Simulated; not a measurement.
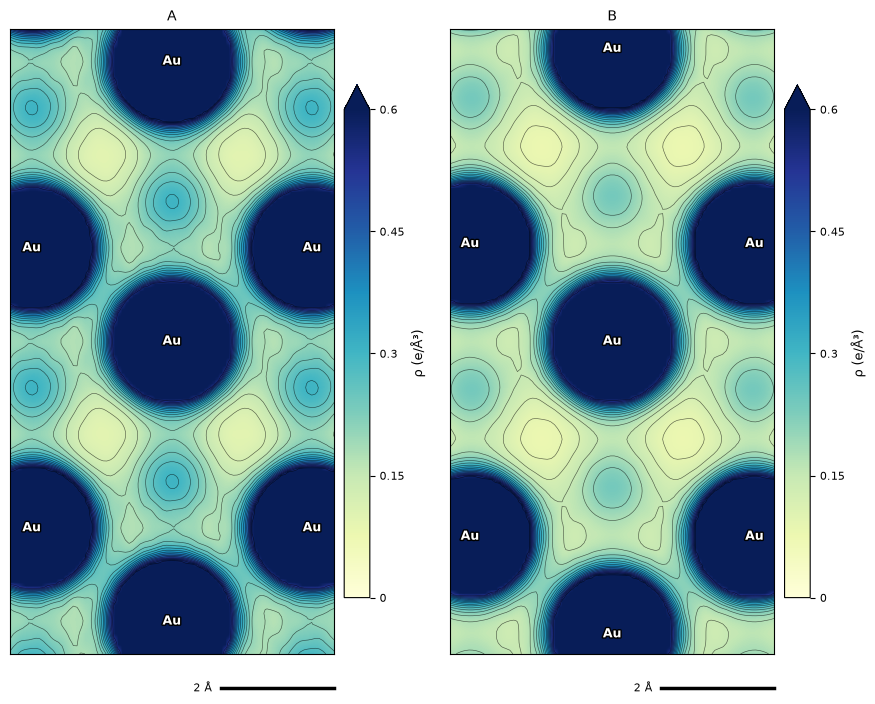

Au. The valence charge density (pseudo) of two cells that differ in size and shape, on the (110) plane of each (indices in the axes of the calculation cell), at one length scale and on one colour scale: B has 19.4 Å³ an atom and A 17.5.

Computed with an electronic-structure code, DFT PBEsol, scalar-relativistic, plane waves, PAW.

The larger cell:

```
Au
1.0
     2.98700    0.00000    0.00000
    -1.49350    2.58682    0.00000
     0.00000    0.00000    5.02640
Au
2
Direct
  0.33333 0.66667 0.75000
  0.66667 0.33333 0.25000
```

The smaller cell: a = 2.856 Å, b = 2.856 Å, c = 4.953 Å, α = 90.00°, β = 90.00°, γ = 120.00°.

Question: What does the compression do to the bonding and the properties?

Answer: From the larger cell to the smaller, one Au–Au contact goes from 3.05 to 2.98 Å, and the density at its midpoint from 0.21 to 0.25 e/Å³; the pressure goes from −15 to −3.9 GPa.

Run times: of two timed runs behind this (PBEsol single point; inputs of 2 atoms), the shorter took 10 s of wall time and the longer 11 s, on one thread of Arm Neoverse V2. The hosts were shared, and the program was a development build.
